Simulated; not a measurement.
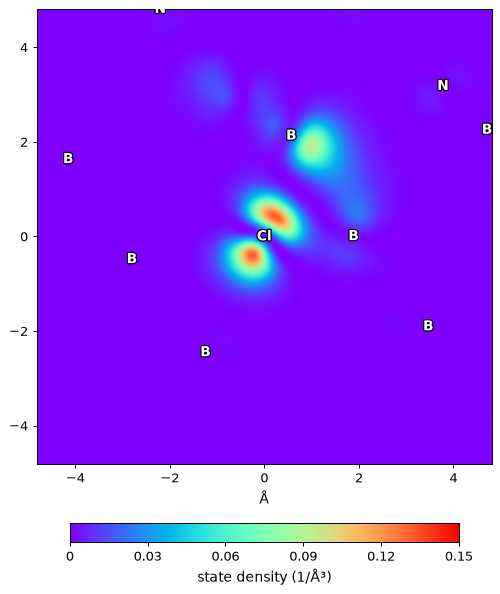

The picture shows: Cl on a nitrogen site in BN (64-site supercell, partly relaxed, largest force 0.16 eV/Å). Density of the Kohn–Sham states between −1.71 and −1.46 eV from the Fermi level (set midway between the highest filled and lowest empty level), scaled to one electron: a map on a plane through the defect site (centre) and two of its neighbours; periodic copies of the defect may show near the edges.

Host space group R3m; k mesh 3×3×3, Gaussian smearing of 0.05 eV; spin-polarised. The Cl atom has relaxed 1.4 Å away from where it was put; distances are from its end position. The host cell comes from a database of computed structures, not from a measurement. Periodic copies of the defect are only 8.9 Å apart, so its states may overlap. The defect started at one place with small seeded moments; other sites and spin states weren't tried.

Computed with DFT PBE, scalar-relativistic, plane waves, PAW.

In a PAW calculation such maps are meaningful between the atoms, not at the nuclei.

Describe this state.

The summed density of these states is localised: about 75 % of it stands above the even share that like atoms far from the site hold, and about 55 % lies on the four atoms within 2.4 Å of the site, out of 64. The largest shares are on the Cl atom at the site (25 %), one B atom 2.4 Å from the site (15 %), one B atom 2.2 Å from the site (15 %) and one N atom 3.0 Å from the site (under 10 %).
- Shares are sums over atomic cells sized by the Bader volumes.
- Projected on a minimal set of atomic orbitals, a measure other than the cells, its character is B 2p (45 %), N 2p (20 %) and Cl 3p (20 %).
- The window holds 2 spin-orbitals, filled.
- The perfect supercell's gap on this k mesh is 4.3 eV (semilocal functionals narrow gaps, and a coarse mesh can miss the band edges).

Run times: 2.2 min (state densities), 16 s (perfect supercell) and 7.7 min (neutral defect), on 4 threads of Arm Neoverse V1 (shared host).
